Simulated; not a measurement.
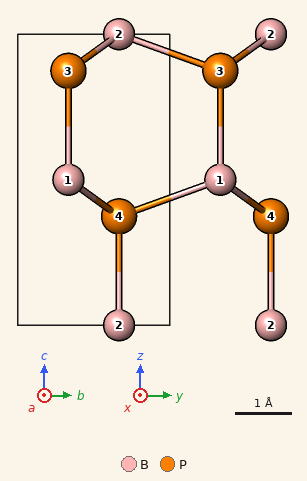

Energy scan for solid BP (P6_3mc), in which the ratio of the cell's length along z to its lengths across, counted as 1 for the reference, is changed at fixed volume (a c/a path), with the atoms kept at their fractional coordinates. x, y and z are the Cartesian axes of the input. The picture shows the reference cell. Style: ball-and-stick. Shown: the cell of the calculation, repeated 2 × 2 × 1 with one cell outlined, along the a axis.

All numbers below come from DFT PBEsol, scalar-relativistic, plane waves, PAW. Set-up: plane-wave cutoff 420 eV; k-point mesh 12 × 12 × 6; occupations gaussian; smearing width 0.05 eV; no spin polarisation. Energies (free energies at the smearing named) are counted from the cell as listed in its source, which wasn't relaxed.

Input file:
```yaml
crystal:
  lattice:
    - [3.1883156361, 0.0, 0.0]
    - [-1.5941578181, 2.7611623362, 0.0]
    - [0.0, 0.0, 5.29007353]
  atoms:
    - { symbol: B, position: [0.6666666667, 0.3333333333, 0.50040734] }
    - { symbol: B, position: [0.3333333333, 0.6666666667, 0.00040734] }
    - { symbol: P, position: [0.6666666667, 0.3333333333, 0.87459266] }
    - { symbol: P, position: [0.3333333333, 0.6666666667, 0.37459266] }
basis:
  ecutwfc: 420
kpoints:
  mp_grid: { grid: [12, 12, 6] }
hamiltonian:
  xc: pbesol
scf:
  occupations: { method: gaussian, width: 0.05 }
output:
  forces: true
  stress: true
  eigenvalues: true
```

Q: Give the energy at each point (the relative ratio: 0.80, 0.85, 0.92, 0.96, 1.00, 1.05, 1.10, 1.20, 1.30).

A:
| axial ratio over its reference value | ΔE (meV/atom) |
| --- | --- |
| 0.80 | 647 |
| 0.85 | 331 |
| 0.92 | 82 |
| 0.96 | 19 |
| 1.00 | 0 |
| 1.05 | 26 |
| 1.10 | 94 |
| 1.20 | 321 |
| 1.30 | 606 |

Of the computed points the lowest is at the relative ratio 1.00, 0 meV/atom. The end points stand at 647 meV/atom (0.80) and 606 meV/atom (1.30). The unrelaxed reference is under a pressure of −1.4 GPa. The distortion keeps the space group P6_3mc. At the relative ratio 1.30 the cell of the drawing goes a 3.188 → 2.921 Å, b 3.188 → 2.921 Å, c 5.290 → 6.301 Å. The band gap on the mesh, 0.87 eV in the reference, closes at 0.80, 0.85, 1.20, 1.30.

As a plot:

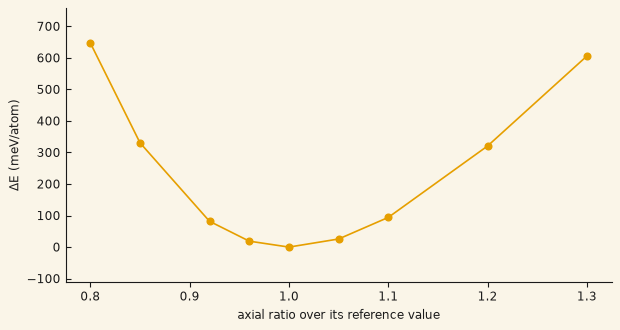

Cost: 9 of the runs behind this (PBEsol single point; inputs of 4 atoms) needed 3.6 to 4.2 s of wall time each (median 3.9 s), on one thread (processor not recorded). The program was a development build.
